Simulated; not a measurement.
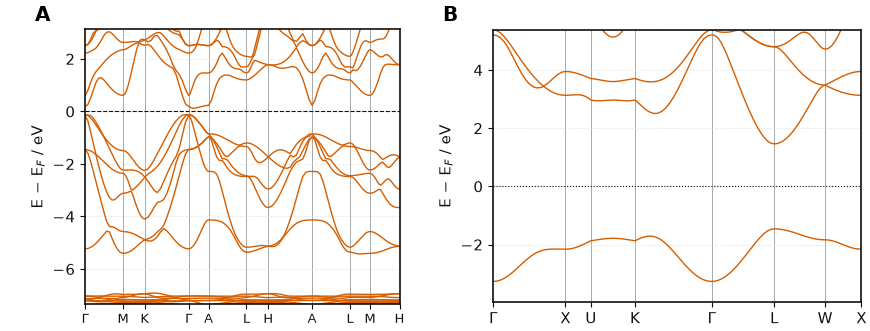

Two computed band structures (energies from the Fermi level, put mid-gap where there is a gap).

Match each plot to its system.
1. RbH, space group Fm-3m (No. 225), 2 atoms in the cell; PBE, the program
2. CaZn₂As₂, space group P-3m1, 5 atoms in the cell; PBE, the program

A is 2 (CaZn₂As₂: gap 0.2 eV, path Γ–M–K–Γ–A–L–H–A–L–M–H); B is 1 (RbH: gap 2.9 eV, path Γ–X–U–K–Γ–L–W–X).

Cost: of two timed runs behind this (inputs of 2 to 5 atoms), the shorter needed 8.9 s of wall time and the longer 62 s, on one thread of Arm Neoverse V1. The hosts were shared with other jobs. The program was a development build.
